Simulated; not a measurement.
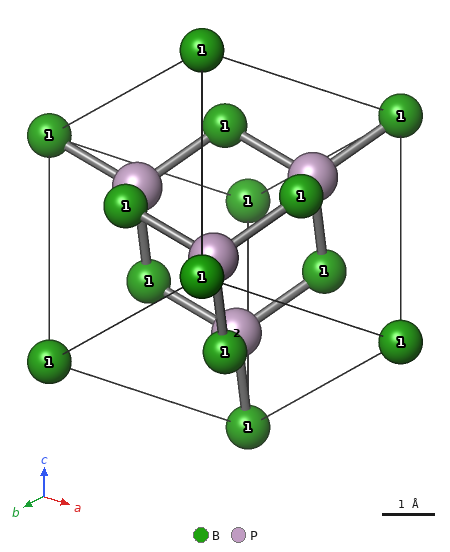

The starting point is a symmetric starting cell of BP (made from another compound by putting B in place of Ga). A ball-and-stick model of the conventional cell (4 times the calculation's cell), seen from a free direction. Lengths and directions refer to the drawn axes.

All numbers below come from DFT PBE, scalar-relativistic, plane waves, PAW. (plane-wave cutoff 420 eV; k-point mesh 10 × 10 × 10; occupations gaussian; smearing width 0.02 eV; no spin polarisation)

Now this is done to it. All lengths are scaled by −1.1 % (volume −3.1 %), the atoms keeping their fractional coordinates. No relaxation follows. The starting cell wasn't computed here and needn't be at equilibrium, so the pressure needn't be due to the change alone.

The input:
```yaml
crystal:
  lattice:
    - [0.0, 2.4278790267, 2.4278790267]
    - [2.4278790267, 0.0, 2.4278790267]
    - [2.4278790267, 2.4278790267, 0.0]
  atoms:
    - { symbol: B, position: [0.0, 0.0, 0.0] }
    - { symbol: P, position: [0.75, 0.75, 0.75] }
basis:
  ecutwfc: 420
kpoints:
  mp_grid: { grid: [10, 10, 10] }
hamiltonian:
  xc: pbe
scf:
  occupations: { method: gaussian, width: 0.02 }
output:
  forces: true
  stress: true
  eigenvalues: true
```

Run as
```bash
dft run input.yaml --threads 1 --pin off --max-ram 1331MiB --backend cpu --events-out ev --progress --plain --runs-dir out
```

Question: What is the effect?

Answer: The pressure is −21.6 GPa (not all of it need come from the change, since the unchanged cell can be under pressure at this level too). All forces vanish by symmetry. Among the bonded contacts that change: B–P 2.125 → 2.103 Å. The space group stays F-43m (No. 216).

Timing: the PBE single point behind this (2 atoms in its input) took 3.4 s (wall time) on one thread (processor not recorded). The program was a development build.
